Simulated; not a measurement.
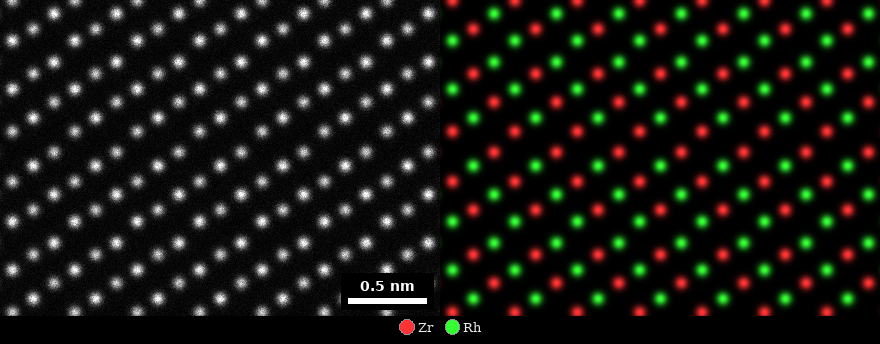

Cross-section of a stack of layers of composition ZrRh, seen along a direction in its plane, the normal pointing up. The image is simulated as a sum over atoms of Z^1.7, blurred by a 0.60 Å probe (no channelling). The probe carries 15 % of its weight in a tail 2.5 times as wide. Shot noise was added. Structure: the geometry relaxed (final pressure about -2.2 GPa) with the program, DFT PBE, scalar-relativistic, plane waves, PAW. The right panel is a simulated map of the elements in the same area (atoms counted along the beam, one colour per element).

Question: What is the period along the normal, and which planes follow each other within it?

Answer: The stack repeats every 11.7 Å with 12 planes (atoms within 0.35 Å in height count as one), going down and then starting over: Rh, Zr, Rh, Zr, Rh, Zr, Zr, Rh, Zr, Rh, Zr, Rh. The spacings between them run from 0.8 to 1.4 Å.

Time and hardware: the PBE cell relaxation behind this (12 atoms in its input) took 90 s (wall time) on 2 threads of Intel Xeon Platinum 8488C (Sapphire Rapids), with a peak memory of 1.1 GiB. The host was shared, and the program was a development build.
